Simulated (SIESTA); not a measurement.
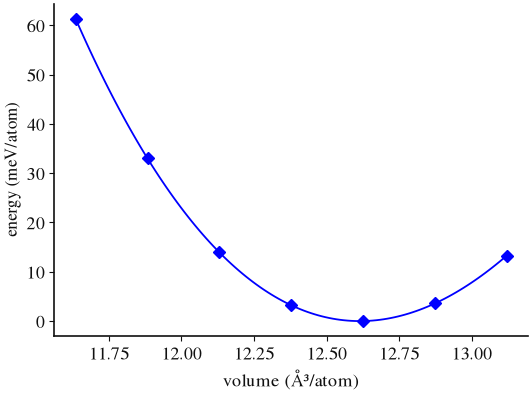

Caption: Energy against volume for HfO₂, space group P4_2/mnm (No. 136).

A third-order Birch–Murnaghan fit gives V0 = 12.62 Å³/atom, B0 = 224 GPa and B′ = 4.2. The energy is 61.28 meV/atom at volume 11.64 Å³/atom and 13.29 meV/atom at 13.12 Å³/atom; the lowest computed point is at volume 12.63 Å³/atom (0.01 meV/atom), in a single well.

Computed with SIESTA 5.4.2: DFT in numerical atomic orbitals with pseudopotentials, no spin polarisation; energies at scaled volumes of the given cell, shape and fractions fixed, counted from the fit's minimum, third-order Birch-Murnaghan fit. Level: PBEsol.

- k mesh: 4×4×6
- occupations: Fermi–Dirac
- smearing width: 0.05 eV
- potentials: PseudoDojo 0.4 standard, converted to PSML, two zetas on semicore shells
- program settings: basis DZP, mesh cutoff 800 Ry

Cell as given: a = 4.814 Å, b = 4.814 Å, c = 3.205 Å, α = 90.00°, β = 90.00°, γ = 90.00°; 6 atoms.

Keep in mind: mulliken charges of long orbitals; short basis over semicore shells; the atomic fractions, and in a volume scan the shape, are frozen while scaling, which makes layered, chain and framework solids too stiff.

Timing: the PBEsol equation of state behind this (6 atoms in its input) needed 11 min on one thread of Intel Xeon 6975P-C (Granite Rapids). The host was shared with other jobs.
